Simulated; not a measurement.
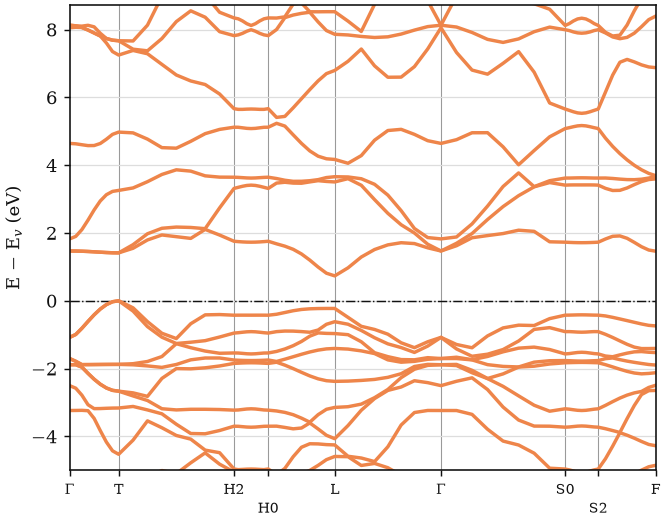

Band structure. Energies are counted from the top of the valence band. The path runs straight from each named point to the next.

Which system does the plot belong to?
A. YMg, space group Pm-3m, 2 atoms in the cell; LDA
B. HBr, space group Fmmm, 2 atoms in the cell; r2SCAN
C. TaCuN2, space group R-3m (No. 166), 4 atoms in the cell; r2SCAN

Answer. C. The bands leave a gap. The gap along this path is 0.73 eV and indirect, from the valence-band top at T to the conduction-band bottom at L; the smallest direct gap is 0.96 eV, at L. Two bands meet at the valence-band top at T: it is doubly degenerate (spin aside). The top valence band spans 1.4 eV and the lowest conduction band 1.4 eV. A rhombohedral lattice: the path Γ–T–H2–H0–L–Γ–S0–S2–F runs through the special points of its Brillouin zone.

Level of theory: DFT, r2SCAN, all-electron LAPW, scalar-relativistic, no spin polarisation, 11×11×11 k mesh, Fermi-Dirac smearing of 0.01 eV.

Spin-orbit coupling is left out, which matters for Ta.

Timing: 3 timed runs behind this (inputs of 2 to 4 atoms) took 2.1 s to 2.7 min of wall time each, on one thread (processor not recorded). The program was a development build.
